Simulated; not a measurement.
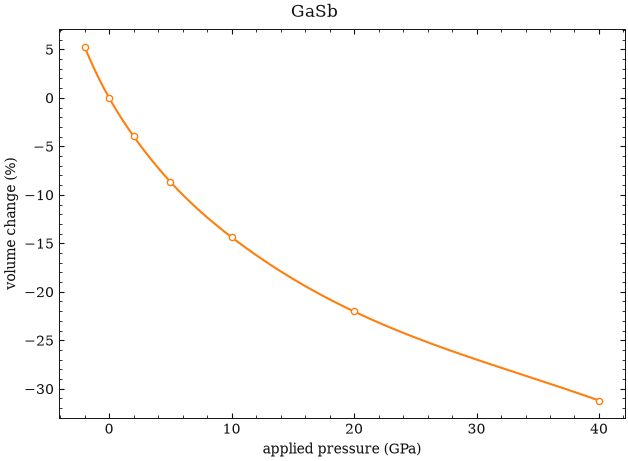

The figure shows the volume change against applied pressure for GaSb, space group P6_3mc (No. 186).

Structure:
```xyz
4
Lattice="4.3798 0.0000 0.0000 -2.1899 3.7930 0.0000 0.0000 0.0000 7.2162" Properties=species:S:1:pos:R:3 pbc="T T T"
Ga    2.1899    1.2643    3.6110
Ga    0.0000    2.5287    0.0029
Sb    2.1899    1.2643    6.3106
Sb    0.0000    2.5287    2.7025
```

Method: volume, enthalpy and cell of a crystal along a series of hydrostatic pressures at zero temperature, keeping its symmetry; changes are against the given cell; the k mesh follows the cell and the gap; plane waves with PAW datasets, Γ-centred k mesh; energies extrapolated to zero smearing. Level: PBE, no spin polarisation.

| setting | value |
| --- | --- |
| wave cutoff | 420 eV |
| occupations | Gaussian |
| k mesh at zero pressure | 12×12×6 |
| smearing width at zero pressure | 0.1 eV |

From this curve and the settings, what does the calculation give for the change of a, change of c and enthalpy change at the same points?

The change of a falls from 1.73 % at applied pressure −2 GPa to −12.33 % at 40 GPa. The change of c falls from 1.71 % at applied pressure −2 GPa to −10.49 % at 40 GPa. The enthalpy change rises from −0.38 eV/atom at applied pressure −2 GPa to 5.97 eV/atom at 40 GPa.

| applied pressure (GPa) | change of a (%) | change of c (%) | enthalpy change (eV/atom) |
| --- | --- | --- | --- |
| −2 | 1.73 | 1.71 | −0.38 |
| 0 | 0.00 | 0.00 | 0.00 |
| 2 | −1.37 | −1.27 | 0.37 |
| 5 | −3.04 | −2.85 | 0.89 |
| 10 | −5.16 | −4.80 | 1.72 |
| 20 | −8.21 | −7.45 | 3.24 |
| 40 | −12.33 | −10.49 | 5.97 |

Limits of the calculation: a crossing between the sampled k points may be missed; the gap is small or closes, and spin-orbit coupling could change it.

Timing: 7 timed runs behind this (inputs of 4 atoms) took 69 s to 2.3 min of wall time each (median 91 s), on one thread of Intel Xeon Platinum 8488C (Sapphire Rapids). Of these: PBE cell relaxation, 2 min. Launch command: `dft run input.yaml --threads 1 --pin off --max-ram 2560MiB --backend cpu --events-out ev --progress --plain --runs-dir out`. The hosts were shared, and the program was a development build.
